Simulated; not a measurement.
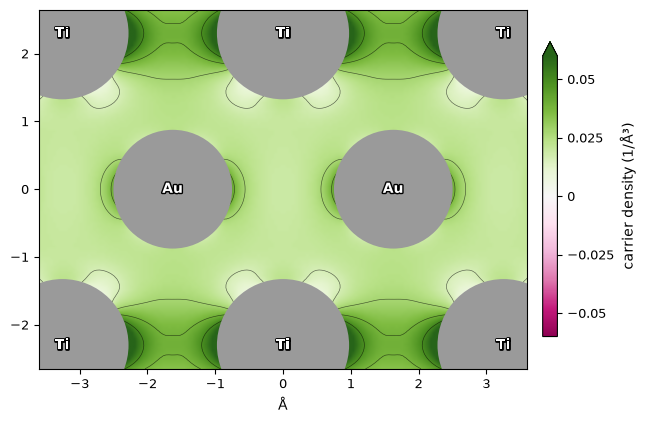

Figure. TiAu. Where the extra electron sits when 0.2 electron is added to the 2-atom cell of the calculation (uniform compensating background, atoms fixed); the change of density for each carrier, counted positive where the carrier is: a map on the (011̄) plane of the conventional cell, with grey discs over the atomic cores. Cores are masked to 1.0 Å (Ti) and 0.9 Å (Au).

Space group Pm-3m.

Method: DFT PBE, scalar-relativistic, plane waves, PAW.

Core electrons are frozen (PAW), so the fields are smoothed inside the atomic spheres.

Input file:

```
crystal:
  lattice:
    - [3.254, 0.0, 0.0]
    - [0.0, 3.254, 0.0]
    - [0.0, 0.0, 3.254]
  atoms:
    - { symbol: Ti, position: [0.5, 0.5, 0.5] }
    - { symbol: Au, position: [0.0, 0.0, 0.0] }
total_charge: -0.2
basis:
  ecutwfc: 500
  fft_grid_basis: typed
kpoints:
  mp_grid: { grid: [10, 10, 10] }
hamiltonian:
  xc: pbe
scf:
  occupations: { method: gaussian, width: 0.05 }
output:
  forces: true
  stress: true
  eigenvalues: true
  bader: true
  write_density: true
  volumetric_format: npy
```

Run with:

```sh
dft run input.yaml --threads 1 --pin off --max-ram 2560MiB --backend cpu --events-out ev --progress --plain --runs-dir out
```

The picture shows the conventional cell (a = 3.25 Å, b = 3.25 Å, c = 3.25 Å, α = 90.00°, β = 90.00°, γ = 90.00°).

Describe the change of density.

Answer. Summed over atomic cells sized by the Bader volumes, the added electron divides as Au about 60 % and Ti about 40 %; the most favoured element is Ti, which fills 30 % of the volume.
- Over the whole cell, outside the cores, it is densest 1.1 Å from a titanium nucleus.
- The counter-flow of charge adds up to under 0.1 e for each carrier.
- These are shares of the net change, screening included; the states that take the carrier can be more concentrated.
- This is very heavy doping, far beyond the dilute limit.

Run times: 7.6 s (electron) and 7.5 s (base cell), on 1 thread of Intel(R) Xeon(R) 6975P-C (Granite Rapids) (shared host).
